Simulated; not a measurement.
Start from this file.

```
Y Ge Rh
1.0
     4.06753    0.00000    0.00000
     0.00000    4.06753    0.00000
     0.00000    0.00000   10.19772
Y Ge Rh
2 4 4
Direct
  0.00000 0.00000 0.00000
  0.50000 0.50000 0.50000
  0.00000 0.00000 0.37908
  0.50000 0.50000 0.12092
  0.50000 0.50000 0.87908
  0.00000 0.00000 0.62092
  0.00000 0.50000 0.25000
  0.50000 0.00000 0.25000
  0.50000 0.00000 0.75000
  0.00000 0.50000 0.75000
```

Give a crystallographic description of this input.

The structure is one of YGe2Rh2. Symmetry: I4/mmm (No. 139), body-centred tetragonal lattice. The structure is of the kind named ThCr₂Si₂ type. The cell comprises 2 formula units: 2 Y, 4 Ge, 4 Rh. Y is coordinated by ten Ge and eight Rh (3.13 to 3.87 Å to Ge, 3.26 Å to Rh). The coordination shell of Ge holds five Y, four Rh and one Ge (3.13 to 3.87 Å to Y, 2.42 Å to Rh, 2.47 Å to Ge). Not all metal-metal contacts are counted. The bonds build a three-dimensional framework.

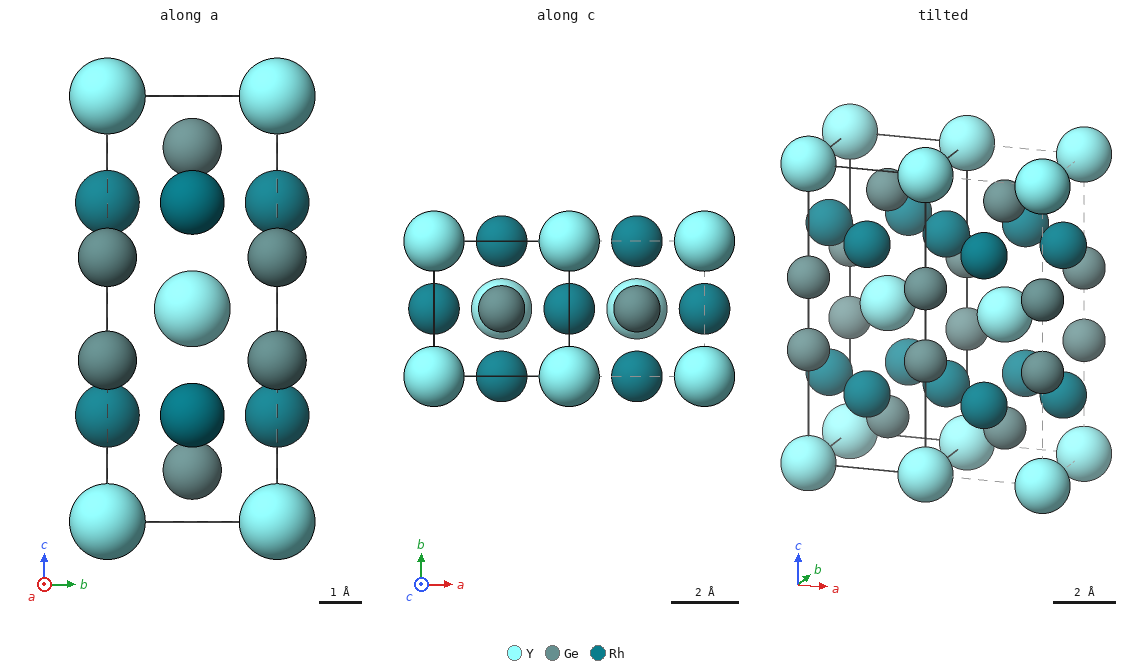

We look at a spheres-only model of the crystal along the a axis, along the c axis and slightly off an axis. Shown are 2×1×1 repeats of the conventional unit cell, one of them outlined in solid lines.

Origin of the cell: a structure as deposited in the Crystallography Open Database. It was relaxed at fixed volume with DFT r2SCAN, scalar-relativistic, plane waves, PAW.

At this level of theory the cell isn't at rest (compressed, at 5 GPa), so its distances can differ from those at equilibrium, the more so the softer the solid.

Time and hardware: the r2SCAN fixed-volume relaxation behind this (5 atoms in its input) took 5.1 min of wall time on one thread of Arm Neoverse V2. Launch command: `dft run input.yaml --threads 1 --pin off --max-ram 2560MiB --backend cpu --events-out ev --progress --plain --runs-dir out`. The host was shared, and the program was a development build.
